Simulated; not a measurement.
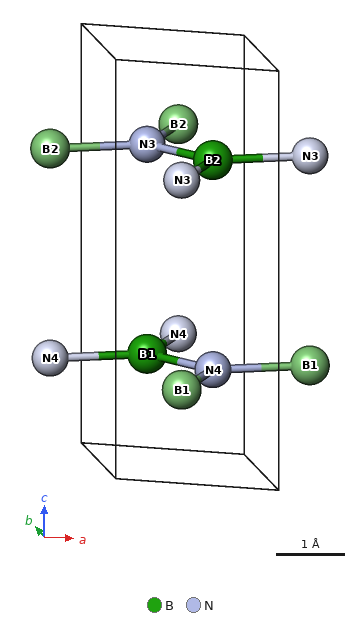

The structure (ball-and-stick view of the cell of the calculation, seen slightly off an axis; neighbours outside the cell are drawn fainter; atoms are numbered from 1 in the order of the input). Near neighbours in the crystal (not all of them lie inside the picture): B has 3 N at 1.46 Å; N has 3 B at 1.46 Å.

## Mending a single-point calculation on BN

System: BN (P6₃/mmc, 4 atoms in the cell).
Method of run A: DFT, PBE, plane waves, PAW.

The structure derives from an entry of the Crystallography Open Database. Text and figures count atoms from 1; the logs count them from 0 in places.

### Input, run A
```yaml
crystal:
  lattice:
    - [2.5253507535, 0.0, 0.0]
    - [-1.2626753768, 2.187017906, 0.0]
    - [0.0, 0.0, 6.318348036]
  atoms:
    - { symbol: B, position: [0.3333333333, 0.6666666667, 0.25] }
    - { symbol: B, position: [0.6666666667, 0.3333333333, 0.75] }
    - { symbol: "N", position: [0.3333333333, 0.6666666667, 0.75] }
    - { symbol: "N", position: [0.6666666667, 0.3333333333, 0.25] }
basis:
  ecutwfc: 420
kpoints:
  mp_grid: { grid: [12, 12, 4] }
hamiltonian:
  xc: pbe
scf:
  occupations: { method: gaussian, width: 0.02 }
  max_iter: 100
output:
  forces: true
  eigenvalues: true
  stress: true
magnetization:
  spin_polarized: "yes please"
```

Launched with:
```bash
dft run input.yaml --threads 1 --pin off --max-ram 1331MiB --backend cpu --events-out ev --progress --plain --runs-dir out
```

Hardware: 1 CPU thread, shared host.

### Output (run A)
```
Error: YAML parse error: error: line 25 column 19: invalid boolean (strict mode expects true/false)
  --> <input>:25:19
   |
23 |   stress: true
24 | magnetization:
25 |   spin_polarized: "yes please"
   |                   ^ invalid boolean (strict mode expects true/false)
```

What went wrong, and how is the input to be mended?

The input was spoiled on purpose: a value of the wrong type (`magnetization.spin_polarized`). The program refused the input: “YAML parse error: error: line 25 column 19: invalid boolean (strict mode expects true/false) --> <input>:25:19 | 23 | stress: true 24 | magnetization: 25 | spin_polarized: "yes please" | ^ invalid boolean (strict mode expects true/false)”

A run of the same system that converges differs from this input as follows (lines with − go, lines with + come):
```diff
-  max_iter: 100
-magnetization:
-  spin_polarized: "yes please"
+  populations: true
```

### Output, shortened to warnings, some set-up lines, iterations and results (run B)
```
Basis set: ecut = 420 eV, 699 PW (Γ), exchange–correlation on 36×36×90 points (8 copies of the dense FFT grid, shifted against one another)
Symmetry: 24 space group operations
k-points: 57 of 576
Initial density: superposition of atomic densities (neutral atoms: chi_scale 0, normalization atom), corrected by the library's trained network
[...]
SCF iter   1: F=—  HF=-1084.759804 eV  |F-HF|=—  |Δ(HF+E_count)|=         —  Δρ=1.44e-3  dr2=1.46e-4  ethr=1.77e-3  ⟨swp⟩=6.2  Hψ=4235  notcnv=0
SCF iter   2: F=—  HF=-1084.760830 eV  |F-HF|=—  |Δ(HF+E_count)|=   1.03e-3  Δρ=7.56e-4  dr2=4.21e-5  ethr=9.14e-7  ⟨swp⟩=2.0  Hψ=1757  notcnv=0
SCF iter   3: F=—  HF=-1084.761201 eV  |F-HF|=—  |Δ(HF+E_count)|=   3.71e-4  Δρ=8.90e-5  dr2=2.48e-6  ethr=2.63e-7  ⟨swp⟩=2.0  Hψ=1315  notcnv=0
SCF iter   4: F=—  HF=-1084.761201 eV  |F-HF|=—  |Δ(HF+E_count)|=   3.90e-7  Δρ=1.97e-5  dr2=1.11e-7  ethr=1.55e-8  ⟨swp⟩=2.3  Hψ=1107  notcnv=0
SCF iter   5: F=-1084.761201 eV  HF=-1084.761201 eV  |F-HF|=1.15e-9  |Δ(HF+E_count)|=   1.35e-7  Δρ=5.46e-6  dr2=7.16e-9  ethr=6.92e-10  ⟨swp⟩=2.0  Hψ=1122  notcnv=0
SCF iter   6: F=-1084.761201 eV  HF=-1084.761201 eV  |F-HF|=3.02e-10  |Δ(HF+E_count)|=   4.31e-9  Δρ=1.67e-6  dr2=6.51e-10  ethr=4.47e-11  ⟨swp⟩=1.9  Hψ=2142  notcnv=0
SCF 1 converged in 6 iterations: F = -1084.761201 eV  dr2 = 6.51e-10
SCF converged after 6 iterations
Free energy (F): -1084.761201 eV
Harris-Foulkes:  -1084.761201 eV  (|F-HF|=3.02e-10)
Internal energy: -1084.761201 eV  (E = F + TS)
E sigma→0 (E₀):  -1084.761201 eV
Fermi energy:    7.245347 eV
--- Per-component energies (eV) ---
  E_band       = -30.814892
  E_kinetic    = 364.676026
  E_local      = -640.433930  (includes V_loc(G=0)·N_el)
  E_nonlocal   = 115.154037
  E_hartree    = 201.703052
  E_xc         = -183.958284
  E_vxc        = -228.230890  (∫ρ·V_xc dr)
  E_paw        = -413.363800  (= ΣΔE_a)
  E_vpaw       = -45.386095  (= ΣTr[D̂ρ^β])
  E_aug_tail   = 0.000203  (compensation charges beyond the density's cutoff)
  E_ewald      = -528.538505
  E_smearing   = -0.000000  (= −TS)
  E_closure    = 0.000000  (closes the sum)
  Σ components = -1084.761201   (vs F -1084.761201, Δ=0.00e0)
--- Forces (eV/Å), atoms counted from 1 ---
  atom   1  B     -0.00000000     0.00000000     0.00000000
  atom   2  B      0.00000000    -0.00000000     0.00000000
  atom   3  N     -0.00000000    -0.00000000     0.00000000
  atom   4  N      0.00000000     0.00000000     0.00000000
  max |Σ_I F_I| component: 1.30e-16 eV/Å
--- Stress (GPa, compression-positive) ---
       -5.545180       0.000000       0.000000
        0.000000      -5.545180       0.000000
        0.000000       0.000000       4.954760
  P = ⅓ Tr σ = -2.0452 GPa (-20.452 kbar)
--- Löwdin populations: 4 sites ---
  site symbol       q [e]
     0      B      2.6064
     1      B      2.6064
     2      N      5.3387
     3      N      5.3387
  spilling = 0.006860 (of n_electrons = 16.000000)
```

### The two runs side by side

| quantity | run A | run B |
| --- | --- | --- |
| outcome | refused | converged |
| free energy per atom (eV) | – | −271.1903 |
| gap on the mesh (eV) | – | 4.13 |
| pressure (GPa) | – | −2.05 |
| volume per atom (Å³) | – | 8.72 |
| largest force (eV/Å) | – | 0.000 |
| SCF iterations | – | 6 |
| irreducible k-points | – | 57 |
| plane waves at Γ | – | 699 |
